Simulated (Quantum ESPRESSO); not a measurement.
**Band-structure run of Ge**

The run: band-structure run of Ge (1 atom in the cell). Method and program: Kohn-Sham DFT of a periodic cell, LDA, GBRV 1.5 LDA, no spin polarisation (Quantum ESPRESSO 7.5).

The structure derives from a Materials Project entry.

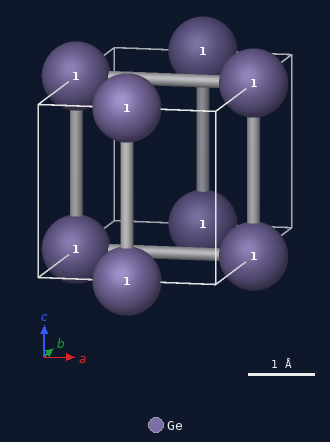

Figure 1. The input geometry (ball-and-stick view of the cell 2 times as large as that of the calculation, set on its symmetry axes, seen slightly off an axis; atoms are numbered from 1 in the order of the input). An atom can appear more than once, as a periodic image.

Summary:

| quantity | value |
| --- | --- |
| outcome | converged |
| space group (tolerance 0.01 Å) | Cmmm (65) |
| electrons treated | 14 |
| free energy | −2898.9450 eV |
| Fermi energy | 9.861 eV |
| gap on the k-point mesh | none (metallic) |
| pressure | −5.84 GPa |
| largest force (length of the vector) | under 0.001 eV/Å |
| hardware | 2 threads of Arm Neoverse V1, 24 GiB of memory available, shared host |
| wall time | 16 s (CPU time 31 s) |
| peak memory | 0.18 GiB |

The cell is under a tension of 5.8 GPa at this level, so it is not at its equilibrium volume.

Input:
```
&CONTROL
  calculation = 'scf'
  prefix = 'pwscf'
  outdir = './tmp'
  pseudo_dir = './pseudo'
  tprnfor = .true.
  tstress = .true.
  disk_io = 'low'
/
&SYSTEM
  ibrav = 0
  celldm(1) = 8
  nat = 1
  ntyp = 1
  ecutwfc = 45
  ecutrho = 360
  nbnd = 13
  occupations = 'smearing'
  smearing = 'fd'
  degauss = 0.00367493
/
&ELECTRONS
  conv_thr = 2d-10
  electron_maxstep = 120
  mixing_beta = 0.5
/
ATOMIC_SPECIES
Ge    72.6300 ge_lda_v1.4.uspp.F.UPF
CELL_PARAMETERS alat
  0.3300286206618  -0.6142828778384   0.0000000000000
  0.3300286206618   0.6142828778384   0.0000000000000
  0.0000000000000   0.0000000000000   0.6373647013719
ATOMIC_POSITIONS crystal
Ge     0.5000000000    0.5000000000    0.0000000000
K_POINTS automatic
11 11 10 0 0 0
```

File bands.in:
```
&CONTROL
  calculation = 'bands'
  prefix = 'pwscf'
  outdir = './tmp'
  pseudo_dir = './pseudo'
  disk_io = 'low'
  verbosity = 'high'
/
&SYSTEM
  ibrav = 0
  celldm(1) = 8
  nat = 1
  ntyp = 1
  ecutwfc = 45
  ecutrho = 360
  nbnd = 13
  occupations = 'smearing'
  smearing = 'fd'
  degauss = 0.00367493
/
&ELECTRONS
  conv_thr = 1d-08
  electron_maxstep = 120
  mixing_beta = 0.5
  diago_full_acc = .true.
  startingwfc = 'random'
/
ATOMIC_SPECIES
Ge    72.6300 ge_lda_v1.4.uspp.F.UPF
CELL_PARAMETERS alat
  0.3300286206618  -0.6142828778384   0.0000000000000
  0.3300286206618   0.6142828778384   0.0000000000000
  0.0000000000000   0.0000000000000   0.6373647013719
ATOMIC_POSITIONS crystal
Ge     0.5000000000    0.5000000000    0.0000000000
K_POINTS crystal
60
 0.0000000000  0.0000000000  0.0000000000 1
 0.0536936067  0.0536936067  0.0000000000 1
 0.1073872134  0.1073872134  0.0000000000 1
 0.1610808202  0.1610808202  0.0000000000 1
 0.2147744269  0.2147744269  0.0000000000 1
 0.2684680336  0.2684680336  0.0000000000 1
 0.3221616403  0.3221616403  0.0000000000 1
 0.1610808202  0.4110808202  0.0000000000 1
 0.0000000000  0.5000000000  0.0000000000 1
 0.0000000000  0.5000000000  0.1000000000 1
 0.0000000000  0.5000000000  0.2000000000 1
 0.0000000000  0.5000000000  0.3000000000 1
 0.0000000000  0.5000000000  0.4000000000 1
 0.0000000000  0.5000000000  0.5000000000 1
 0.1610808202  0.4110808202  0.5000000000 1
 0.3221616403  0.3221616403  0.5000000000 1
 0.2684680336  0.2684680336  0.5000000000 1
 0.2147744269  0.2147744269  0.5000000000 1
 0.1610808202  0.1610808202  0.5000000000 1
 0.1073872134  0.1073872134  0.5000000000 1
 0.0536936067  0.0536936067  0.5000000000 1
 0.0000000000  0.0000000000  0.5000000000 1
 0.0000000000  0.0000000000  0.4000000000 1
 0.0000000000  0.0000000000  0.3000000000 1
 0.0000000000  0.0000000000  0.2000000000 1
 0.0000000000  0.0000000000  0.1000000000 1
 0.0000000000  0.0000000000  0.0000000000 1
-0.1000000000  0.1000000000  0.0000000000 1
-0.2000000000  0.2000000000  0.0000000000 1
-0.3000000000  0.3000000000  0.0000000000 1
-0.4000000000  0.4000000000  0.0000000000 1
-0.5000000000  0.5000000000  0.0000000000 1
-0.4555404101  0.5444595899  0.0000000000 1
-0.4110808202  0.5889191798  0.0000000000 1
-0.3666212303  0.6333787697  0.0000000000 1
-0.3221616403  0.6778383597  0.0000000000 1
-0.3221616403  0.6778383597  0.0833333333 1
-0.3221616403  0.6778383597  0.1666666667 1
-0.3221616403  0.6778383597  0.2500000000 1
-0.3221616403  0.6778383597  0.3333333333 1
-0.3221616403  0.6778383597  0.4166666667 1
-0.3221616403  0.6778383597  0.5000000000 1
-0.3666212303  0.6333787697  0.5000000000 1
-0.4110808202  0.5889191798  0.5000000000 1
-0.4555404101  0.5444595899  0.5000000000 1
-0.5000000000  0.5000000000  0.5000000000 1
-0.5000000000  0.5000000000  0.4166666667 1
-0.5000000000  0.5000000000  0.3333333333 1
-0.5000000000  0.5000000000  0.2500000000 1
-0.5000000000  0.5000000000  0.1666666667 1
-0.5000000000  0.5000000000  0.0833333333 1
-0.5000000000  0.5000000000  0.0000000000 1
 0.0000000000  0.0000000000  0.5000000000 1
-0.0714285714  0.0714285714  0.5000000000 1
-0.1428571429  0.1428571429  0.5000000000 1
-0.2142857143  0.2142857143  0.5000000000 1
-0.2857142857  0.2857142857  0.5000000000 1
-0.3571428571  0.3571428571  0.5000000000 1
-0.4285714286  0.4285714286  0.5000000000 1
-0.5000000000  0.5000000000  0.5000000000 1
```

Run as:
```bash
OMP_NUM_THREADS=1 mpirun -n 2 pw.x -nk 2 -in pw.in > pw.out
OMP_NUM_THREADS=1 mpirun -n 2 pw.x -nk 2 -in bands.in > bands.out
```

Output:
```
This program is part of the open-source Quantum ESPRESSO suite
     for quantum simulation of materials; please cite
         "P. Giannozzi et al., J. Phys.:Condens. Matter 21 395502 (2009);
         "P. Giannozzi et al., J. Phys.:Condens. Matter 29 465901 (2017);
         "P. Giannozzi et al., J. Chem. Phys. 152 154105 (2020);
          URL
     in publications or presentations arising from this work. More details at

     Message from routine setup:
     using ibrav=0 with symmetry is DISCOURAGED, use correct ibrav instead

     K-points division:     npool     =       2
     Subspace diagonalization in iterative solution of the eigenvalue problem:
     a serial algorithm will be used

     G-vector sticks info
     --------------------
     sticks:   dense  smooth     PW     G-vecs:    dense   smooth      PW
     Sum         739     363    127                15249     5387    1123

     Using Slab Decomposition

     bravais-lattice index     =            0
     lattice parameter (alat)  =       8.0000  a.u.
     unit-cell volume          =     132.3147 (a.u.)^3
     number of atoms/cell      =            1
     number of atomic types    =            1
     number of electrons       =        14.00
     number of Kohn-Sham states=           13
     kinetic-energy cutoff     =      45.0000  Ry
     charge density cutoff     =     360.0000  Ry
     scf convergence threshold =      2.0E-10
     mixing beta               =       0.5000
     number of iterations used =            8  plain     mixing
     Exchange-correlation=  SLA  PZ   NOGX NOGC
                           (   1   1   0   0   0   0   0)

     celldm(1)=   8.000000  celldm(2)=   0.000000  celldm(3)=   0.000000
     celldm(4)=   0.000000  celldm(5)=   0.000000  celldm(6)=   0.000000

     crystal axes: (cart. coord. in units of alat)
               a(1) = (   0.330029  -0.614283   0.000000 )
               a(2) = (   0.330029   0.614283   0.000000 )
               a(3) = (   0.000000   0.000000   0.637365 )

     reciprocal axes: (cart. coord. in units 2 pi/alat)
               b(1) = (  1.515020 -0.813957  0.000000 )
               b(2) = (  1.515020  0.813957 -0.000000 )
               b(3) = ( -0.000000  0.000000  1.568960 )

     PseudoPot. # 1 for Ge read from file:
     ge_lda_v1.4.uspp.F.UPF
     Pseudo is Ultrasoft + core correction, Zval = 14.0
     Generated by new atomic code, or converted to UPF format
     Using radial grid of  873 points,  6 beta functions with:
                l(1) =   0
                l(2) =   0
                l(3) =   1
                l(4) =   1
                l(5) =   2
                l(6) =   2
     Q(r) pseudized with  8 coefficients,  rinner =    1.400   1.400   1.400
                                                       1.400   1.400

     atomic species   valence    mass     pseudopotential
     Ge               14.00    72.63000     Ge( 1.00)

      8 Sym. Ops., with inversion, found

   Cartesian axes

     site n.     atom                  positions (alat units)
         1        Ge     tau(   1) = (   0.3300286   0.0000000   0.0000000  )

     number of k points=   216  Fermi-Dirac smearing, width (Ry)=  0.0037

     Number of k-points >= 100: set verbosity='high' to print them.

     Dense  grid:    15249 G-vectors     FFT dimensions: (  36,  36,  32)

     Smooth grid:     5387 G-vectors     FFT dimensions: (  24,  24,  24)

     Initial potential from superposition of free atoms

     starting charge      13.9993, renormalised to      14.0000
     Starting wfcs are    9 randomized atomic wfcs +    4 random wfcs

     Self-consistent Calculation

     iteration #  1     ecut=    45.00 Ry     beta= 0.50
     Davidson diagonalization with overlap
     ethr =  1.00E-02,  avg # of iterations =  4.5

     Threshold (ethr) on eigenvalues was too large:
     Diagonalizing with lowered threshold

     Davidson diagonalization with overlap
     ethr =  2.56E-05,  avg # of iterations =  3.7

     total energy              =    -213.06830773 Ry
     estimated scf accuracy    <       0.00363252 Ry

     iteration #  2     ecut=    45.00 Ry     beta= 0.50
     Davidson diagonalization with overlap
     ethr =  2.59E-05,  avg # of iterations =  1.0

     total energy              =    -213.06851266 Ry
     estimated scf accuracy    <       0.00049878 Ry

     iteration #  3     ecut=    45.00 Ry     beta= 0.50
     Davidson diagonalization with overlap
     ethr =  3.56E-06,  avg # of iterations =  1.2

     total energy              =    -213.06852405 Ry
     estimated scf accuracy    <       0.00004068 Ry

     iteration #  4     ecut=    45.00 Ry     beta= 0.50
     Davidson diagonalization with overlap
     ethr =  2.91E-07,  avg # of iterations =  1.1

     total energy              =    -213.06852498 Ry
     estimated scf accuracy    <       0.00000047 Ry

     iteration #  5     ecut=    45.00 Ry     beta= 0.50
     Davidson diagonalization with overlap
     ethr =  3.38E-09,  avg # of iterations =  2.9

     total energy              =    -213.06852510 Ry
     estimated scf accuracy    <       0.00000002 Ry

     iteration #  6     ecut=    45.00 Ry     beta= 0.50
     Davidson diagonalization with overlap
     ethr =  1.28E-10,  avg # of iterations =  2.2

     total energy              =    -213.06852511 Ry
     estimated scf accuracy    <          2.8E-09 Ry

     iteration #  7     ecut=    45.00 Ry     beta= 0.50
     Davidson diagonalization with overlap
     ethr =  1.98E-11,  avg # of iterations =  2.0

     End of self-consistent calculation

     Number of k-points >= 100: set verbosity='high' to print the bands.

     the Fermi energy is     9.8609 ev

!    total energy              =    -213.06852511 Ry
     estimated scf accuracy    <          2.3E-11 Ry
     smearing contrib. (-TS)   =      -0.00029870 Ry
     internal energy E=F+TS    =    -213.06822641 Ry

     The total energy is F=E-TS. E is the sum of the following terms:
     one-electron contribution =    -119.12573926 Ry
     hartree contribution      =      73.25614935 Ry
     xc contribution           =     -57.22574709 Ry
     ewald contribution        =    -109.97288941 Ry

     convergence has been achieved in   7 iterations

     Forces acting on atoms (cartesian axes, Ry/au):

     atom    1 type  1   force =     0.00000000    0.00000000    0.00000000

     Total force =     0.000000     Total SCF correction =     0.000000

     Computing stress (Cartesian axis) and pressure

          total   stress  (Ry/bohr**3)                   (kbar)     P=      -58.40
  -0.00030954   0.00000000   0.00000000          -45.53        0.00        0.00
  -0.00000000  -0.00050829   0.00000000           -0.00      -74.77        0.00
   0.00000000   0.00000000  -0.00037305            0.00        0.00      -54.88

=------------------------------------------------------------------------------=
   JOB DONE.
=------------------------------------------------------------------------------=
```

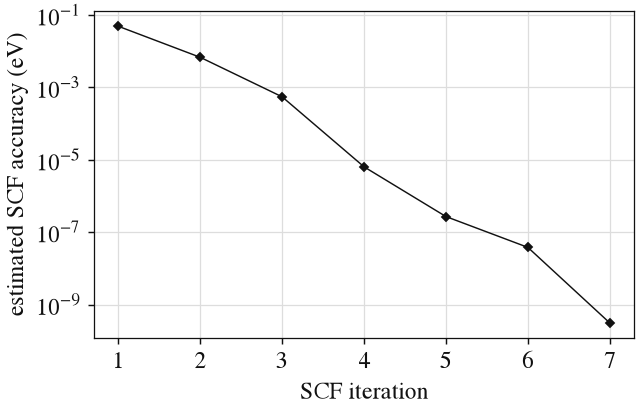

Figure 2. Convergence of the self-consistent field: estimated SCF accuracy against the iteration. The field takes 7 iterations in all.
